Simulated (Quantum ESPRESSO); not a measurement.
**Energy of YbS along an even scaling of the cell**

System: YbS (Fm-3m, 2 atoms in the cell).
Method: Kohn-Sham DFT of a periodic cell, PBEsol, SSSP 1.3 efficiency PBE, spin-polarised (Quantum ESPRESSO 7.5).

The 7 runs differ only in the geometry, by an even scaling of the cell at fixed fractional positions. The structure derives from an entry of the Crystallography Open Database.

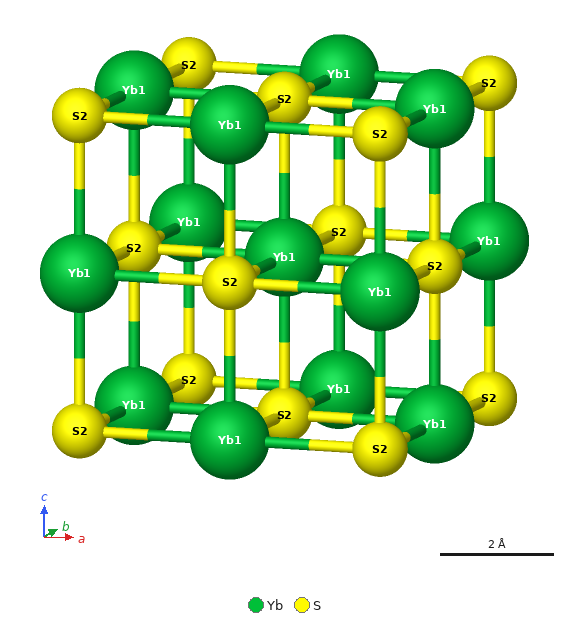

Figure 1. The structure of run 4 (ball-and-stick view of the cell 4 times as large as that of the calculation, set on its symmetry axes, seen slightly off an axis; atoms are numbered from 1 in the order of the input).

### Input of run 4
```
&CONTROL
  calculation = 'scf'
  prefix = 'pwscf'
  outdir = './tmp'
  pseudo_dir = './pseudo'
  tstress = .true.
  disk_io = 'nowf'
/
&SYSTEM
  ibrav = 0
  nat = 2
  ntyp = 2
  ecutwfc = 55
  ecutrho = 440
  nbnd = 25
  input_dft = 'pbesol'
  occupations = 'smearing'
  smearing = 'fd'
  degauss = 0.00367493
  nspin = 2
  starting_magnetization(1) = 0.0417
  starting_magnetization(2) = 0
/
&ELECTRONS
  conv_thr = 4d-10
  electron_maxstep = 120
  mixing_beta = 0.3
/
ATOMIC_SPECIES
Yb   173.0540 Yb.paw.z_24.atompaw.wentzcovitch.v1.2.upf
S     32.0600 s_pbe_v1.4.uspp.F.UPF
CELL_PARAMETERS angstrom
   0.0000000000    2.8385000000    2.8385000000
   2.8385000000    0.0000000000    2.8385000000
   2.8385000000    2.8385000000    0.0000000000
ATOMIC_POSITIONS crystal
Yb     0.5000000000    0.5000000000    0.5000000000
S      0.0000000000    0.0000000000    0.0000000000
K_POINTS automatic
8 8 8 0 0 0
```

Command:
```bash
OMP_NUM_THREADS=1 mpirun -n 2 pw.x -nk 2 -in pw.in > pw.out
```

Run 6 differs from it as follows:
```diff
-   0.0000000000    2.8385000000    2.8385000000
-   2.8385000000    0.0000000000    2.8385000000
-   2.8385000000    2.8385000000    0.0000000000
+   0.0000000000    2.8758529677    2.8758529677
+   2.8758529677    0.0000000000    2.8758529677
+   2.8758529677    2.8758529677    0.0000000000
```

### Results, with one run withheld

| run | volume per atom (Å³) | free energy per atom, from the lowest run given (meV) | pressure (GPa) |
| --- | --- | --- | --- |
| 1 | 21.498 | 0.00 | −4.29 |
| 2 | 21.955 | 13.28 | −5.30 |
| 3 | 22.413 | 29.61 | −6.36 |
| 4 | 22.870 | 48.64 | −7.16 |
| 5 | 23.327 | 70.08 | −7.96 |
| 6 | 23.785 | ? | ? |
| 7 | 24.242 | 118.96 | −9.24 |

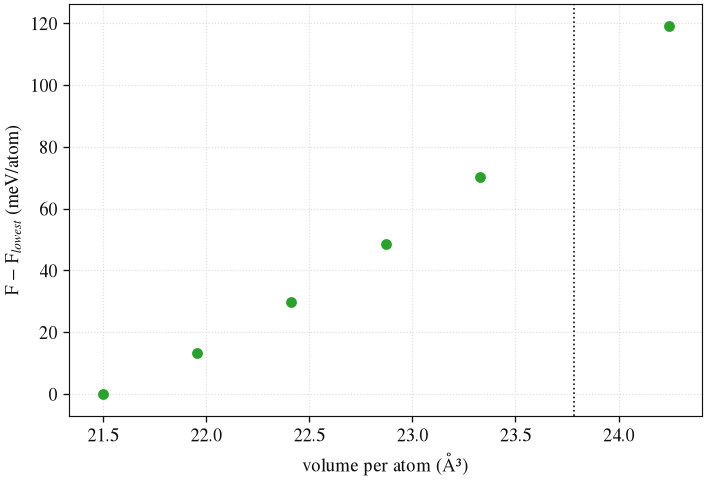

Figure 2. Free energy per atom of the runs given; the dotted line marks run 6.

What should run 6 give?

A cubic polynomial in V^(−2/3) (the Birch–Murnaghan form), fitted to the 6 runs given, misses them by at most 0.02 meV per atom. With x = V^(−2/3) − 0.12478 Å⁻², it reads F = 40.742 − 11516 x + 5.6065e+05 x² + 1.312e+06 x³ (meV per atom). At run 6 it gives 93.62 meV per atom, and the run itself gives 93.60. The slope of the fit gives a pressure −dF/dV of −8.58 GPa there, and the run prints −8.73 GPa. The two needn't agree exactly: the fit is approximate, and the printed stress carries an error of its own. The fit has no minimum inside this range.

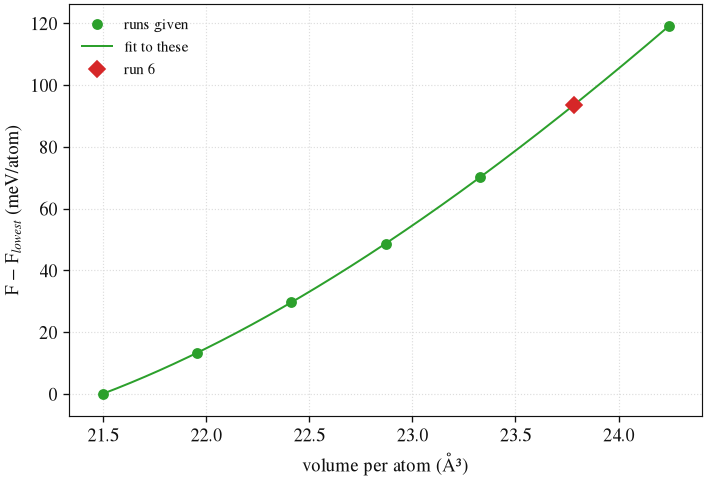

Figure 3. The fit and the withheld run.

### Some lines of the output (run 6)
```
[...]
     total energy              =   -1026.75569412 Ry
     total energy              =   -1026.75566334 Ry
     total energy              =   -1026.75567948 Ry
     total energy              =   -1026.75567911 Ry
     total energy              =   -1026.75568006 Ry
     total energy              =   -1026.75568014 Ry
     total energy              =   -1026.75568018 Ry
     total energy              =   -1026.75568011 Ry
     total energy              =   -1026.75568016 Ry
     the Fermi energy is    11.9242 ev
!    total energy              =   -1026.75568016 Ry
     The total energy is F=E-TS. E is the sum of the following terms:
     Computing stress (Cartesian axis) and pressure
          total   stress  (Ry/bohr**3)                   (kbar)     P=      -87.29
```

Notes: Further notes kept with the run: potentials made for another functional. Points of doubt noted for this run: potentials made for another functional.

Time and hardware: 7 timed runs behind this (PBEsol single point; inputs of 2 atoms) took 73 to 91 s of wall time each (median 83 s), on 2 MPI ranks of Arm Neoverse V2. The hosts were shared with other jobs, which can slow a run.
